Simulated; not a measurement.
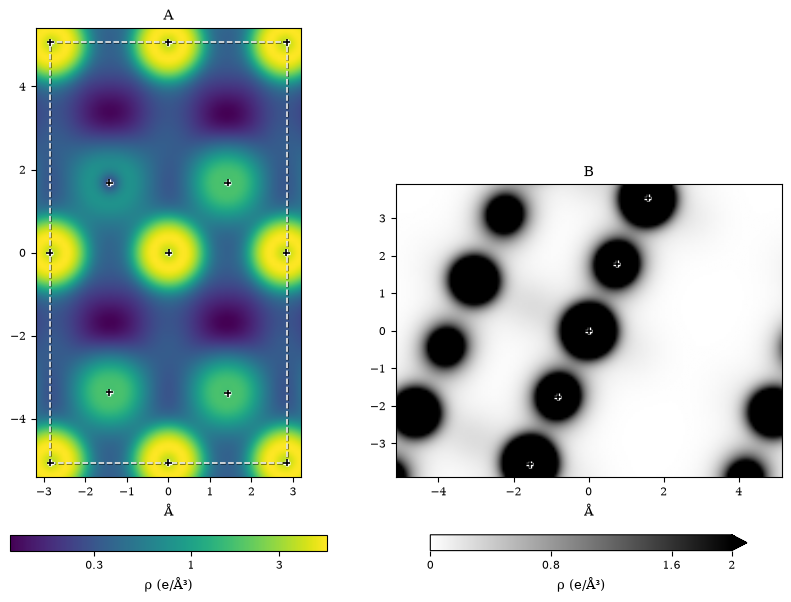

The valence charge density (pseudo) of 2 systems, each on a plane through atoms (crosses mark nuclei in the plane).

The calculation used DFT PBE, scalar-relativistic, plane waves, PAW.

System 1: Nb$_{2}$O$_{5}$, the (111) plane of the calculation cell. Space group Cmmm; a cell that goes back to a database of computed crystals (as listed there, or changed since), not necessarily the ambient phase.

System 2: BW$_{8}$C$_{7}$ (cell with a defect), the (011) plane of the calculation cell. Computed without spin polarisation.

```
W B C
1.0
     0.00000    0.00000    5.69425
     2.92173   -5.06059    0.00000
     2.92173    5.06059    0.00000
W B C
8 1 7
Direct
  0.00023 0.00000 0.00000
  0.49977 0.00000 0.00000
  0.99888 0.49935 0.99870
  0.50112 0.49935 0.99870
  0.99888 0.00130 0.50065
  0.50112 0.00130 0.50065
  0.99888 0.49935 0.50065
  0.50112 0.49935 0.50065
  0.25000 0.66667 0.33333
  0.75000 0.66667 0.33333
  0.25000 0.16731 0.33463
  0.75000 0.16535 0.33070
  0.25000 0.66537 0.83269
  0.75000 0.66930 0.83465
  0.25000 0.16731 0.83269
  0.75000 0.16535 0.83465
```

Question: Which map belongs to which system?

Answer: Panel A is system 2, BW$_{8}$C$_{7}$: the plane holds W, B and C. W–C (2.20 Å): ρ is about 0.66 e/Å³ halfway. Panel B is system 1, Nb$_{2}$O$_{5}$: the plane holds Nb and O.

Wall time of the runs: PBE relaxation (16 atoms), 44 s on 4 threads; PBE cell relaxation (14 atoms), 81 s on 2 threads. They ran on Intel Xeon at 2.5 GHz (Skylake/Cascade Lake). Launch command of the longer: `dft run input.yaml --threads 2 --pin off --max-ram 5120MiB --backend cpu --events-out ev --progress --plain --runs-dir out`. Each time covers all that its run computed. The hosts were shared, and the program was a development build.
